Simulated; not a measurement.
System: AlO₂.

```cif
data_structure
_symmetry_space_group_name_H-M 'P 1'
_symmetry_Int_Tables_number 1
_cell_length_a 2.8257
_cell_length_b 9.4774
_cell_length_c 3.5251
_cell_angle_alpha 90.000
_cell_angle_beta 90.000
_cell_angle_gamma 90.000
_cell_volume 94.40
loop_
_atom_site_label
_atom_site_type_symbol
_atom_site_fract_x
_atom_site_fract_y
_atom_site_fract_z
_atom_site_occupancy
Al1 Al 0.00000 0.33942 0.75000 1
Al2 Al 0.50000 0.83942 0.75000 1
Al3 Al 0.00000 0.66058 0.25000 1
Al4 Al 0.50000 0.16058 0.25000 1
O1 O 0.00000 0.97441 0.75000 1
O2 O 0.50000 0.47441 0.75000 1
O3 O 0.00000 0.02559 0.25000 1
O4 O 0.50000 0.52559 0.25000 1
O5 O 0.00000 0.70226 0.75000 1
O6 O 0.50000 0.20226 0.75000 1
O7 O 0.00000 0.29774 0.25000 1
O8 O 0.50000 0.79774 0.25000 1
```

Space group Cmcm; a cell that goes back to a database of computed crystals (as listed there, or changed since), not necessarily the ambient phase; computed pressure about 20 GPa in this cell.

Method: Kohn-Sham DFT of a periodic cell, PBEsol, built-in PAW.

### What can the converged valence pseudo-density and electron localisation function tell about the bonding?

Al–O (1.81 Å): ρ at the midpoint is about 0.72 e/Å³; the ELF peaks at about 0.85 between the atoms.

### Does the calculation make it a metal, or give it a gap?

It is gapped, with a Kohn–Sham gap of 1.1 eV on the k-point mesh (the band edges may lie off the mesh, which would make the gap smaller).

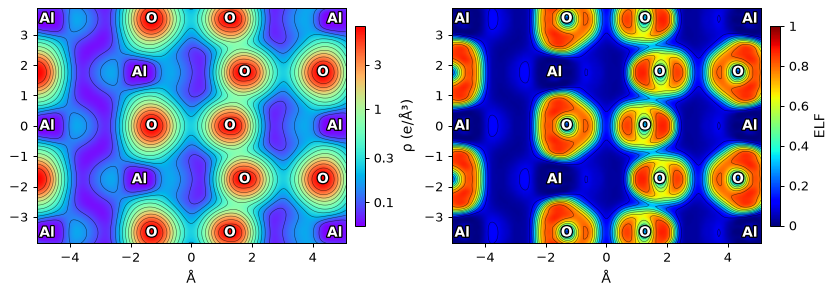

Computed valence pseudo-density and electron localisation function on the (100) plane of the conventional cell, in this order. 

Core electrons are frozen (PAW), and the valence fields are smoothed inside the atomic spheres.

The PBEsol cell relaxation behind this (6 atoms in its input) took 55 s of wall time on 2 threads of Arm Neoverse V1, with a peak memory of 0.41 GiB. Command: `dft run input.yaml --threads 2 --pin off --max-ram 5632MiB --backend cpu --events-out ev --progress --plain --runs-dir out`. The host was shared with other jobs. The program was a development build.
